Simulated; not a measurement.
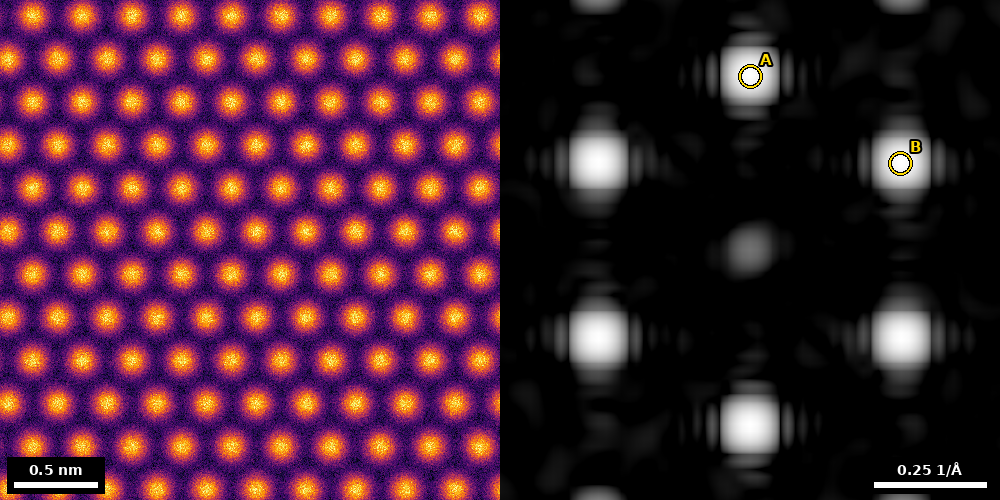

Integrated-DPC-like image of a crystal. Simulated as the projected potential of neutral atoms (B = 0.3 Å²) blurred by a 1.30 Å probe, the thin-sample limit of integrated differential phase contrast. The display is stretched by a gamma of 0.8; percentages refer to the linear signal. Shot noise was added.

The right panel is the modulus of the image's Fourier transform on a logarithmic scale.

### Which lattice spacings do the marked spots stand for, and what angle do A and B enclose?

A: 2.6 Å, B: 2.6 Å; A and B enclose about 60°.

The crystal is GdAg (Pm-3m, No. 221) along [111]; the spots are (1 -1 0) and (0 -1 1). Structure used: the geometry given to an electronic-structure calculation, possibly off equilibrium.

Cost: the calculation behind this (2 atoms in its input) needed 12 s of wall time on 2 threads (processor not recorded). The program was a development build.
